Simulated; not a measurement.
**LaOF: density, localisation and related maps**

```
La O F
1.0
     4.06540    0.00000    0.00000
    -2.03270    3.52074    0.00000
     0.00000    0.00000   20.37287
La O F
6 6 6
Direct
  0.00000 0.00000 0.24126
  0.66667 0.33333 0.57460
  0.33333 0.66667 0.90793
  0.66667 0.33333 0.09207
  0.33333 0.66667 0.42540
  0.00000 0.00000 0.75874
  0.00000 0.00000 0.12334
  0.66667 0.33333 0.45667
  0.33333 0.66667 0.79001
  0.66667 0.33333 0.20999
  0.33333 0.66667 0.54333
  0.00000 0.00000 0.87666
  0.33333 0.66667 0.03794
  0.00000 0.00000 0.37128
  0.66667 0.33333 0.70461
  0.33333 0.66667 0.29539
  0.00000 0.00000 0.62872
  0.66667 0.33333 0.96206
```

Space group R-3m; started from the LaOF prototype; computed pressure about −2 GPa in this cell.

Level of theory: DFT HSE06, scalar-relativistic, plane waves, PAW.

The density is the valence pseudo-density of a PAW calculation; it isn't the true density close to the nuclei.

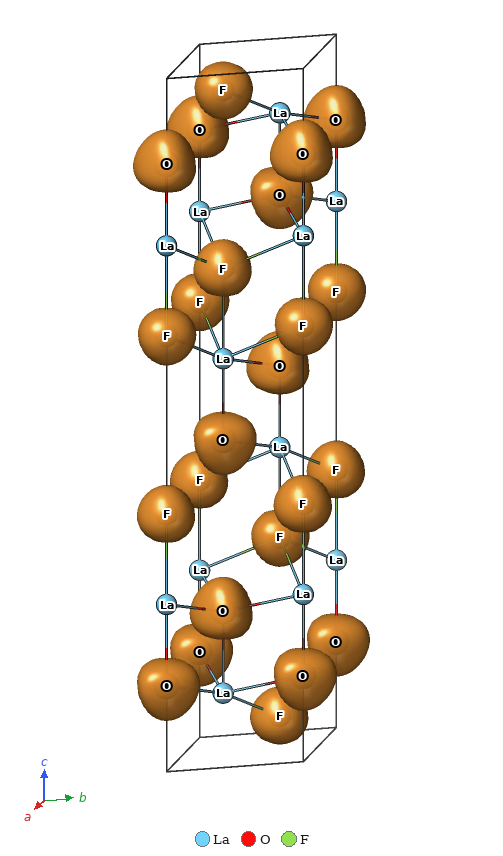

Figure 1. Isosurface of the electron localisation function at 0.7 (orange), seen slightly off an axis. Only the valence region is drawn (cores and ρ < 0.01 e/Å³ removed). Sticks mark near contacts.

**Describe the localisation domains.**

The ELF exceeds this value in six regions wrapped around F (the valence shell of each) and six regions wrapped around O (the valence shell of each), counted in one cell of 18 atoms. Any copies at cell faces, edges or corners count once. Profiles from the grid: La–O (2.40 Å): the ELF is about 0.25 at the midpoint: an ionic contact with no shared pair. La–F (2.59 Å): the ELF is about 0.15 at the midpoint; a closed-shell, largely ionic contact.

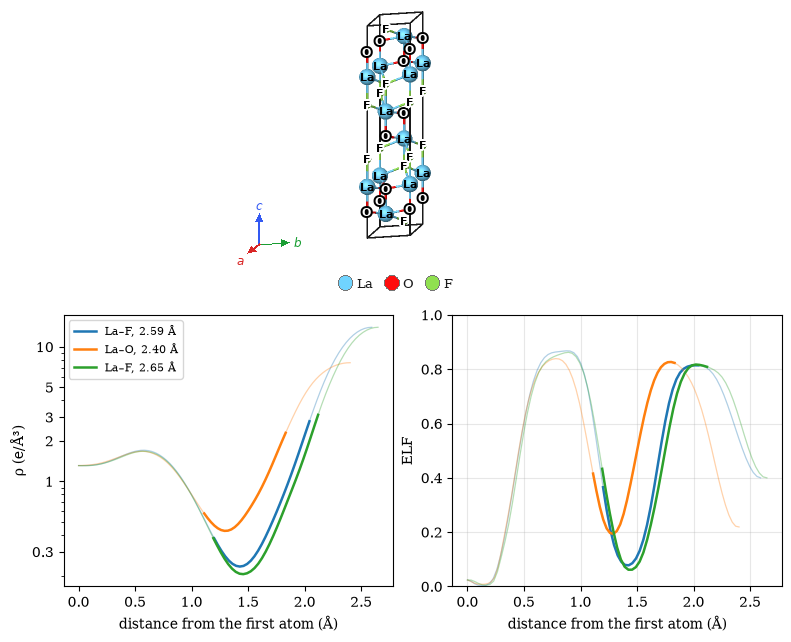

Figure 2. Valence charge density (pseudo) and ELF along straight lines between neighbouring atoms. Thin, pale parts lie inside the atomic spheres. The structure is drawn too.

**What can be read from the curves?**

La–F (2.59 Å): the density is about 0.28 e/Å³ at the midpoint, with its minimum of 0.23 e/Å³ about 1.4 Å from La; the ELF is about 0.15 at the midpoint: a largely ionic contact.
La–O (2.40 Å): the density is about 0.47 e/Å³ at the midpoint; the ELF is about 0.25 at the midpoint; an ionic contact with no shared pair.
La–F (2.65 Å): ρ is about 0.24 e/Å³ halfway, with its minimum of 0.2 e/Å³ about 1.5 Å from La; the ELF is about 0.15 at the midpoint; a largely ionic contact.

**Metal or insulator at this level of theory?**

It is gapped, with a Kohn–Sham gap of 5.8 eV at the computed k-points (the band edges may lie off the mesh, which would make the gap smaller).

The HSE06 single point behind this (6 atoms in its input) took 99 s (wall time) on 4 threads of Arm Neoverse V2, with a peak memory of 4.4 GiB. Launch command: `dft run input.yaml --threads 4 --pin off --max-ram 8192MiB --backend cpu --events-out ev --progress --plain --runs-dir out`. The host was shared, so the time is rough. The program was a development build.
